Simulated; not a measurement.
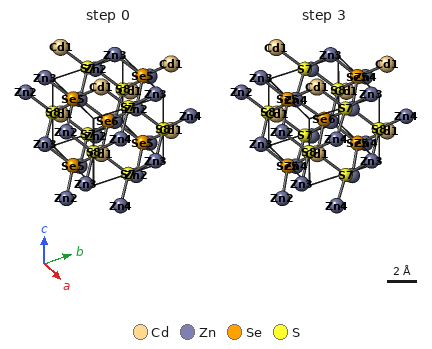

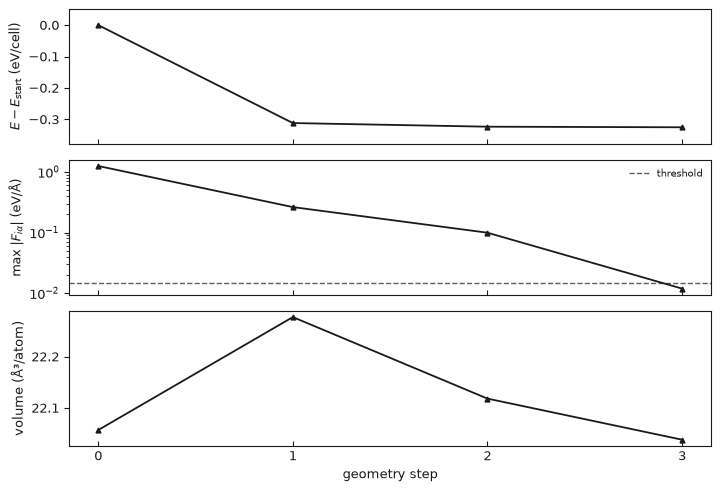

First and last geometry of a relaxation of solid Zn₃CdSe₂S₂ (set up in Cmm2), with the history of the run. Style: ball-and-stick. Shown: the cell of the calculation, from a free direction.

Case: 1 of 4 Zn sites taken by Cd, cell and atoms relaxed.

Computed with DFT PBEsol, scalar-relativistic, plane waves, PAW. Set-up: plane-wave cutoff 420 eV; k-point mesh 6 × 6 × 6; occupations gaussian; smearing width 0.02 eV; no spin polarisation; cell and atoms relaxed; force threshold 0.015 eV/Å; at most 60 steps.

Read the history and describe the run.

Answer. The run was cut off at its time limit before it had confirmed the relaxation, so the last structure need not be the relaxed one. The largest moves relative to the cell, 0.12 Å, are those of S7 and S8. S7 goes along [1 1 −1]. By element the largest moves are S 0.12 Å, Se 0.11 Å, Cd 0.01 Å. Zn stays in place. The drawn cell changes as follows: a 5.608 → 5.607 Å (0.0 %), b = c 5.609 → 5.608 Å (0.0 %), α 90.0° → 90.4°; the volume changes by −0.1 %. Near-neighbour distances that change, for instance: Cd1–S7 2.387 → 2.505 Å, Cd1–Se5 2.472 → 2.582 Å, Zn2–S7 2.387 → 2.343 Å, Zn3–Se5 2.472 → 2.434 Å. Bond angles that change, for instance: Se5–Zn2–Se6 106.7° → 101.4°, Se5–Zn4–S8 109.4° → 104.3°, S7–Zn2–S8 112.4° → 107.4°. The space group stays Cmm2 (No. 35). After 3 geometry steps the energy has fallen by 0.325 eV per cell of the calculation. Largest force component: 1.3 eV/Å at the start, 0.012 eV/Å at the end. The pressure goes from 0.85 to 0.03 GPa. Cost: 7.3 min on 1 thread of AMD EPYC 7R43 64-Core Processor (Zen 3), on a shared host, peak memory 0.73 GiB.
